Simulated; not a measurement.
**A series of single points on Sn**

System: Sn (1 atom in the cell).
Method: Kohn-Sham DFT of a periodic cell, LDA, built-in PAW, no spin polarisation.

The 6 runs differ only in the geometry, by an even scaling of the cell at fixed fractional positions. The structure derives from a Materials Project entry.

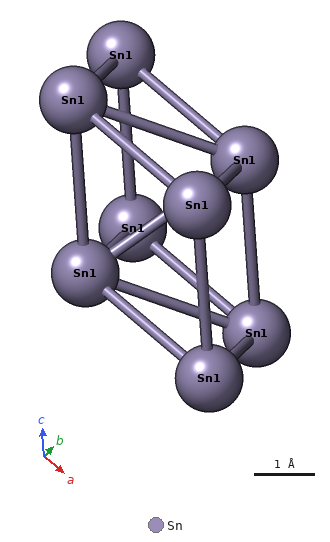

Figure 1. The structure of run 4 (ball-and-stick view of the cell of the calculation, seen slightly off an axis; atoms are numbered from 1 in the order of the input). An atom can appear more than once, as a periodic image.

**Input of run 4**
```yaml
crystal:
  lattice:
    - [-2.029189411, 2.029189411, 1.6607599896]
    - [2.029189411, -2.029189411, 1.6607599896]
    - [2.029189411, 2.029189411, -1.6607599896]
  atoms:
    - { symbol: Sn, position: [0.0, 0.0, 0.0] }
hamiltonian:
  xc: lda
  pseudopotentials: { kind: paw }
kpoints:
  mp_grid: { grid: [10, 10, 10] }
scf:
  occupations: { method: fermi_dirac, width: 0.05 }
output:
  forces: true
  stress: true
  eigenvalues: true
```

Command:
```bash
dft run input.yaml --threads 2 --pin off --max-ram 5632MiB --backend cpu --events-out ev --progress --plain --runs-dir out
```

Run 2 differs from it as follows:
```diff
-    - [-2.029189411, 2.029189411, 1.6607599896]
-    - [2.029189411, -2.029189411, 1.6607599896]
-    - [2.029189411, 2.029189411, -1.6607599896]
+    - [-2.0017645706, 2.0017645706, 1.6383145356]
+    - [2.0017645706, -2.0017645706, 1.6383145356]
+    - [2.0017645706, 2.0017645706, -1.6383145356]
```

**Results, with one run withheld**

```csv
run,volume per atom (Å³),"free energy per atom, from the lowest run given (meV)",pressure (GPa)
1,25.712,0.00,−0.14
2,26.259,?,?
3,26.806,8.68,−2.30
4,27.353,18.09,−3.20
5,27.901,30.38,−3.98
6,28.995,62.18,−5.28
```

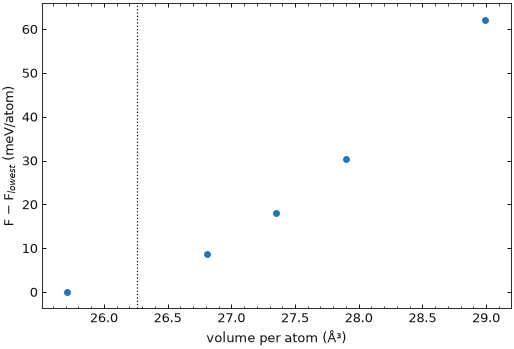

Figure 2. Free energy per atom of the runs given; the dotted line marks run 2.

Fit the runs given and predict run 2.

A cubic polynomial in V^(−2/3) (the Birch–Murnaghan form), fitted to the 5 runs given, misses them by under 0.01 meV per atom. With x = V^(−2/3) − 0.11025 Å⁻², it reads F = 17.378 − 7275.8 x + 7.4644e+05 x² + 2.8802e+06 x³ (meV per atom). At run 2 it gives 2.51 meV per atom, and the run itself gives 2.50. The slope of the fit gives a pressure −dF/dV of −1.29 GPa there, and the run prints −1.29 GPa. The fit has no minimum inside this range.

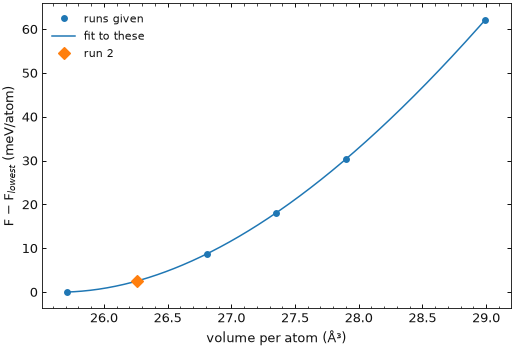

Figure 3. The fit and the withheld run.

**Output, shortened to warnings, some set-up lines, iterations and results (run 2)**
```
Basis set: ecut = 420 eV, 529 PW (Γ)
Symmetry: 16 space group operations
k-points: 102 of 1000
Initial density: superposition of atomic densities (neutral atoms: chi_scale 0, normalization atom), corrected by the library's trained network
[...]
SCF iter   1: F=—  HF=-5879.492656 eV  |F-HF|=—  |Δ(HF+E_count)|=         —  Δρ=6.82e-3  dr2=5.34e-3  ethr=1.77e-3  ⟨swp⟩=5.7  Hψ=6775  notcnv=0
SCF iter   2: F=—  HF=-5879.490118 eV  |F-HF|=—  |Δ(HF+E_count)|=   2.54e-3  Δρ=3.59e-3  dr2=1.55e-3  ethr=3.81e-5  ⟨swp⟩=1.8  Hψ=2163  notcnv=0
SCF iter   3: F=—  HF=-5879.489562 eV  |F-HF|=—  |Δ(HF+E_count)|=   5.55e-4  Δρ=2.07e-4  dr2=1.15e-5  ethr=1.11e-5  ⟨swp⟩=2.2  Hψ=1655  notcnv=0
SCF iter   4: F=—  HF=-5879.489560 eV  |F-HF|=—  |Δ(HF+E_count)|=   2.50e-6  Δρ=1.69e-4  dr2=5.74e-6  ethr=8.22e-8  ⟨swp⟩=2.0  Hψ=1817  notcnv=0
SCF iter   5: F=—  HF=-5879.489556 eV  |F-HF|=—  |Δ(HF+E_count)|=   3.91e-6  Δρ=4.01e-5  dr2=3.40e-7  ethr=4.10e-8  ⟨swp⟩=2.0  Hψ=1690  notcnv=0
SCF iter   6: F=-5879.489556 eV  HF=-5879.489556 eV  |F-HF|=3.62e-8  |Δ(HF+E_count)|=   2.28e-7  Δρ=1.13e-5  dr2=2.39e-8  ethr=7.14e-10  ⟨swp⟩=6.1  Hψ=5283  notcnv=0
SCF 1 converged in 6 iterations: F = -5879.489556 eV  dr2 = 2.39e-8
SCF converged after 6 iterations
Free energy (F): -5879.489556 eV
Harris-Foulkes:  -5879.489556 eV  (|F-HF|=3.62e-8)
Internal energy: -5879.485101 eV  (E = F + TS)
E sigma→0 (E₀):  -5879.487328 eV
Entropy (-TS):   -0.004455 eV (-4.455 meV/atom)
Fermi energy:    10.954502 eV
--- Per-component energies (eV) ---
  E_band       = -78.041294
  E_kinetic    = 187.704865
  E_local      = -808.986251  (includes V_loc(G=0)·N_el)
  E_nonlocal   = -28.318729
  E_hartree    = 511.723812
  E_xc         = -379.673481
  E_vxc        = -99.309680  (∫ρ·V_xc dr)
  E_paw        = -3993.299147  (= ΣΔE_a)
  E_vpaw       = -352.585843  (= ΣTr[D̂ρ^β])
  E_aug_tail   = -0.000000  (compensation charges beyond the density's cutoff)
  E_ewald      = -1369.061067
  E_core_change = 0.424898  (= ΣΔE_core)
  E_smearing   = -0.004455  (= −TS)
  E_closure    = -0.000000  (closes the sum)
  Σ components = -5879.489556   (vs F -5879.489556, Δ=0.00e0)
--- Forces (eV/Å), atoms counted from 1 ---
  atom   1  Sn    -0.00000000     0.00000000     0.00000000
  max |Σ_I F_I| component: 1.58e-30 eV/Å
--- Stress (GPa, compression-positive) ---
       -1.708275       0.000000       0.000000
        0.000000      -1.708275       0.000000
        0.000000       0.000000      -0.467543
  P = ⅓ Tr σ = -1.2947 GPa (-12.947 kbar)
```

Run times: 6 timed runs behind this (LDA single point) took 1.1 to 1.2 s of wall time each (median 1.1 s), on 2 threads of Intel Xeon Platinum 8259CL (Skylake/Cascade Lake). The hosts were shared, and the program was a development build.
